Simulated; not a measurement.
Fermi surface of BiPt (space group P6_3/mmc, No. 194) from first principles.

Input file:

```yaml
crystal:
  lattice:
    - [4.315, 0.0, 0.0]
    - [-2.1575, 3.73689962, 0.0]
    - [0.0, 0.0, 5.49]
  atoms:
    - { symbol: Bi, position: [0.33333333, 0.66666667, 0.25] }
    - { symbol: Bi, position: [0.66666667, 0.33333333, 0.75] }
    - { symbol: Pt, position: [0.0, 0.0, 0.0] }
    - { symbol: Pt, position: [0.0, 0.0, 0.5] }
basis:
  ecutwfc: 420
kpoints:
  mp_grid: { grid: [12, 12, 8] }
hamiltonian:
  xc: pbe
scf:
  occupations: { method: gaussian, width: 0.05 }
output:
  forces: true
  eigenvalues: true
  eigenstates:
    nscf_kmesh: { grid: [30, 30, 20] }
    top_band: c6
    de_dk: true
    localisation: true
  stress: true
checkpoint:
  write: ck
  compress: false
  write_wavefunctions: false
  write_every: 100000
```

Command:

```sh
dft run input.yaml --threads 1 --pin off --max-ram 3072MiB --backend cpu --events-out ev --progress --plain --runs-dir out
```

The program printed:

```
Warning: RAYON_NUM_THREADS=1 ignored (pool sized by the plan → 1); use --threads N
Engine: dft, x86_64-unknown-linux-gnu
Pseudopotentials: kind: paw
Pseudopotential: Bi, paw, valence charge 15, recommended cutoff 420 eV (normal), Bi.paw
Pseudopotential: Pt, paw, valence charge 18, recommended cutoff 420 eV (normal), Pt.paw
Functional definition: PBE
  parameter kappa = 0.804
  parameter beta = 0.06672455060314922
  exchange = pbe_x(kappa = kappa, mu = beta*pi^2/3)
  correlation = pbe_c(beta = beta)
Crystal: 4 atoms, lattice volume = 88.525 Å³
Basis set: ecut = 420 eV, 1753 PW (Γ), exchange–correlation on 60×60×80 points (8 copies of the dense FFT grid, shifted against one another)
Bands: 40, of which v1, the nominal top of the filled ones, is band 33 counted from 1 (32 counted from 0)
Symmetry: 24 space group operations
Space group: P63/mmc (ITA 194), of the structure as read, at distance tolerance 4.5e-5 Å
k-points: 95 of 1152
Non-local potential: Bi, projectors of the file, l = 0: 2, l = 1: 2, l = 2: 2, l = 3: 2
Non-local potential: Pt, projectors of the file, l = 0: 3, l = 1: 2, l = 2: 2, l = 3: 1
PAW form: soft (Blöchl's): semilocal exchange-correlation on the pseudo side does not see the compensation charge
PAW one-centre angular grid: Bi, 590 points (default); XC on 64 Gauss nodes
PAW one-centre angular grid: Pt, 590 points (default); XC on 64 Gauss nodes
Initial density: superposition of atomic densities (neutral atoms: chi_scale 0, normalization atom), corrected by the library's trained network
Initial wavefunctions: pseudopotential atomic-orbital guess
Functional: x = pbe(κ = 0.804, μ = 0.2195149727645171), c = pbe(β = 0.06672455060314922)
SCF iter   1: F=—  HF=-49840.068882 eV  |F-HF|=—  |Δ(HF+E_count)|=         —  Δρ=2.37e-3  dr2=2.61e-3  ethr=1.77e-3  ⟨swp⟩=6.4  Hψ=14935  notcnv=0  defer=15
SCF iter   2: F=—  HF=-49840.070697 eV  |F-HF|=—  |Δ(HF+E_count)|=   1.81e-3  Δρ=1.15e-3  dr2=1.46e-3  ethr=3.95e-6  ⟨swp⟩=2.4  Hψ=7852  notcnv=0  defer=99
SCF iter   3: F=—  HF=-49840.070349 eV  |F-HF|=—  |Δ(HF+E_count)|=   3.48e-4  Δρ=2.03e-4  dr2=2.61e-5  ethr=2.22e-6  ⟨swp⟩=2.9  Hψ=6587  notcnv=0  defer=99
SCF iter   4: F=—  HF=-49840.070345 eV  |F-HF|=—  |Δ(HF+E_count)|=   3.44e-6  Δρ=4.36e-5  dr2=1.31e-6  ethr=3.96e-8  ⟨swp⟩=2.0  Hψ=6559  notcnv=0  defer=99
SCF iter   5: F=—  HF=-49840.070365 eV  |F-HF|=—  |Δ(HF+E_count)|=   1.98e-5  Δρ=7.14e-6  dr2=2.53e-8  ethr=1.99e-9  ⟨swp⟩=2.0  Hψ=5967  notcnv=0  defer=99
SCF iter   6: F=—  HF=-49840.070365 eV  |F-HF|=—  |Δ(HF+E_count)|=   2.83e-8  Δρ=1.32e-6  dr2=1.11e-9  ethr=3.83e-11  ⟨swp⟩=2.0  Hψ=6545  notcnv=0  defer=99
SCF iter   7: F=—  HF=-49840.070365 eV  |F-HF|=—  |Δ(HF+E_count)|=   1.08e-9  Δρ=3.01e-7  dr2=6.32e-11  ethr=1.68e-12  ⟨swp⟩=2.0  Hψ=5964  notcnv=0  defer=99
SCF iter   8: F=-49840.070365 eV  HF=-49840.070365 eV  |F-HF|=1.46e-11  |Δ(HF+E_count)|=  8.73e-11  Δρ=5.19e-8  dr2=2.53e-12  ethr=1.00e-12  ⟨swp⟩=10.7  Hψ=20826  notcnv=0
SCF 1 converged in 8 iterations: F = -49840.070365 eV  dr2 = 2.53e-12
  greatest PAW one-centre occupation: 1.000 electrons in one spin orbital (limit 2), on the Pt atom at site 3 (counted from 0), in its partial waves of l = 0
NSCF: frozen V_eff on 1001 k-points
SCF converged after 8 iterations
Free energy (F): -49840.070365 eV
Harris-Foulkes:  -49840.070365 eV  (|F-HF|=1.46e-11)
Internal energy: -49840.068462 eV  (E = F + TS)
E sigma→0 (E₀):  -49840.069413 eV
Entropy (-TS):   -0.001904 eV (-0.476 meV/atom)
Fermi energy:    16.382562 eV
--- Per-component energies (eV) ---
  E_band       = -540.556734
  E_kinetic    = 1889.539847
  E_local      = -6804.341704  (includes V_loc(G=0)·N_el)
  E_nonlocal   = 1523.648759
  E_hartree    = 2451.946498
  E_xc         = -828.602049
  E_vxc        = -897.729847  (∫ρ·V_xc dr)
  E_paw        = -40238.592221  (= ΣΔE_a)
  E_vpaw       = -1155.566329  (= ΣTr[D̂ρ^β])
  E_aug_tail   = -0.000479  (compensation charges beyond the density's cutoff)
  E_ewald      = -7833.667113
  E_smearing   = -0.001904  (= −TS)
  E_closure    = 0.000000  (closes the sum)
  Σ components = -49840.070365   (vs F -49840.070365, Δ=0.00e0)
--- Forces (eV/Å), atoms counted from 1 ---
  atom   1  Bi     0.00000000     0.00000000     0.00000000
  atom   2  Bi    -0.00000000    -0.00000000     0.00000000
  atom   3  Pt    -0.00000000     0.00000000     0.00000000
  atom   4  Pt     0.00000000    -0.00000000    -0.00000000
  max |Σ_I F_I| component: 9.25e-18 eV/Å
--- Stress (GPa, compression-positive) ---
        8.412879       0.000000       0.000000
       -0.000000       8.412879       0.000000
        0.000000       0.000000       7.971793
  P = ⅓ Tr σ = 8.2659 GPa (82.659 kbar)
--- Band table (eV; the first three rows and the last of 95) ---
  k-point 0: bands = ["-81.9842", "-81.9710", "-36.4515", "-36.2294", "-36.2294", "-36.2020", "-36.2020", "-36.1678", "-6.7020", "-6.7020", "-6.6605", "-6.6605", "-6.6557", "-6.6487", "-6.6487", "-6.6313", "-6.6073", "-6.6073", "2.9580", "6.1295", "10.0721", "10.8823", "10.9520", "10.9520", "12.3698", "12.3698", "13.3616", "13.3616", "14.6297", "14.6297", "16.6472", "16.6472", "17.4289", "18.3359", "18.6573", "19.2635", "19.9079", "19.9079", "22.1008", "22.1008"]
  k-point 1: bands = ["-81.9837", "-81.9715", "-36.4408", "-36.2283", "-36.2283", "-36.2030", "-36.2030", "-36.1788", "-6.7002", "-6.7002", "-6.6619", "-6.6619", "-6.6546", "-6.6474", "-6.6474", "-6.6321", "-6.6091", "-6.6091", "3.0339", "5.8869", "10.3862", "11.0102", "11.0199", "11.0199", "12.4252", "12.4252", "13.2387", "13.2387", "14.4146", "14.4146", "16.8460", "16.9332", "16.9332", "17.6248", "19.1446", "19.7917", "19.8517", "19.8517", "22.1356", "22.1356"]
  k-point 2: bands = ["-81.9822", "-81.9729", "-36.4105", "-36.2253", "-36.2253", "-36.2099", "-36.2060", "-36.2060", "-6.6952", "-6.6952", "-6.6658", "-6.6658", "-6.6516", "-6.6435", "-6.6435", "-6.6344", "-6.6143", "-6.6143", "3.2588", "5.3328", "11.1321", "11.2201", "11.2201", "11.3769", "12.5873", "12.5873", "12.9001", "12.9001", "13.9952", "13.9952", "15.8551", "16.5259", "17.5477", "17.5477", "19.6717", "19.6717", "19.9467", "20.4035", "22.2384", "22.2384"]
  k-point 94: bands = ["-81.9776", "-81.9776", "-36.3106", "-36.3106", "-36.2167", "-36.2167", "-36.2163", "-36.2163", "-6.6755", "-6.6755", "-6.6609", "-6.6609", "-6.6456", "-6.6456", "-6.6434", "-6.6434", "-6.6125", "-6.6125", "5.0969", "5.0969", "10.9705", "10.9705", "11.0664", "11.0664", "12.3734", "12.3734", "13.0639", "13.0639", "13.2831", "13.2831", "14.2570", "14.2570", "14.8154", "14.8154", "20.9989", "20.9989", "22.1470", "22.1470", "22.5041", "22.5041"]
--- Fermi surface from the table of eigenstates, both spin states counted (twice the sheets' area in a run without spin) ---
  How far the three rows differ hints at the mesh's error and does not bound it.
  reading                E - E_F (eV)   area (Å⁻²)  resistivity times mean free path along x, y, z (Ω·m²), under one mean free path over the surface
  by tetrahedra               -0.0091       31.228  8.8797e-16  8.8797e-16  1.2314e-15
  by the states' slopes       -0.0145       31.540  8.8613e-16  8.8613e-16  1.1933e-15
  on every second point       -0.0067       30.834  8.9454e-16  8.9454e-16  1.2659e-15
```

Theory: DFT PBE, scalar-relativistic, plane waves, PAW; levels and slopes on a dense k mesh at the converged density. No spin polarisation. k mesh for the levels: 30×30×20. Unrelaxed database geometry (residual pressure 8 GPa).

Four bands cross the Fermi level; this is a three-dimensional metal. The density of states at the Fermi level is 1.8 states/eV per primitive cell. The intraband plasma frequencies along the cartesian axes x, y and z of the cell as given are 7.2, 7.2 and 6.0 eV.

Band 31: one hole pocket centred at Γ (0.35 % of the zone); mean Fermi speed 12 × 10⁵ m/s; weight Pt (57 %) and Bi (43 %).
Band 32: one hole pocket centred at Γ (2.6 % of the zone); mean Fermi speed 7.1 × 10⁵ m/s.
Band 33: a multiply connected open sheet, with filled and empty regions both running through the repeated zones in all directions (the band is filled at K, H and M and empty at Γ, A and L).
Band 34: three electron pockets centred at M (each 4.9 % of the zone) and two open electron tubes parallel to Γ–A; mean Fermi speed 10 × 10⁵ m/s; weight Pt (58 %) and Bi (42 %).
A pocket cut by a face of the zone is counted once with the part on the opposite face.
Weights are shares of the states' density in the atoms' Voronoi cells.

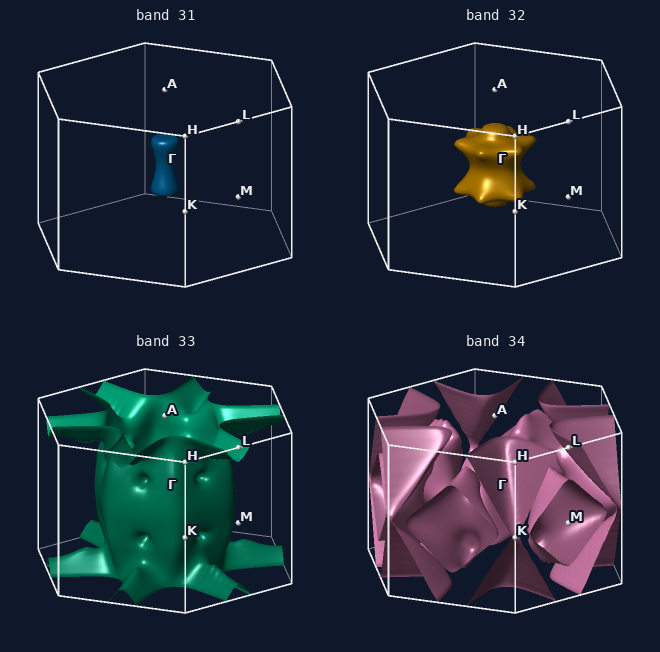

Each panel holds one band. The brighter face of a sheet looks towards empty states.

Spin-orbit coupling is left out; with Bi and Pt it can split, shift or remove sheets. Necks and pockets thinner than about two mesh steps aren't resolved, so separate pockets may in truth be joined.

The run (self-consistency and the dense mesh) took 2.7 min on 1 thread of Intel(R) Xeon(R) Platinum 8259CL CPU @ 2.50GHz (Skylake/Cascade Lake), with other jobs on the host, peak memory 1.7 GiB.
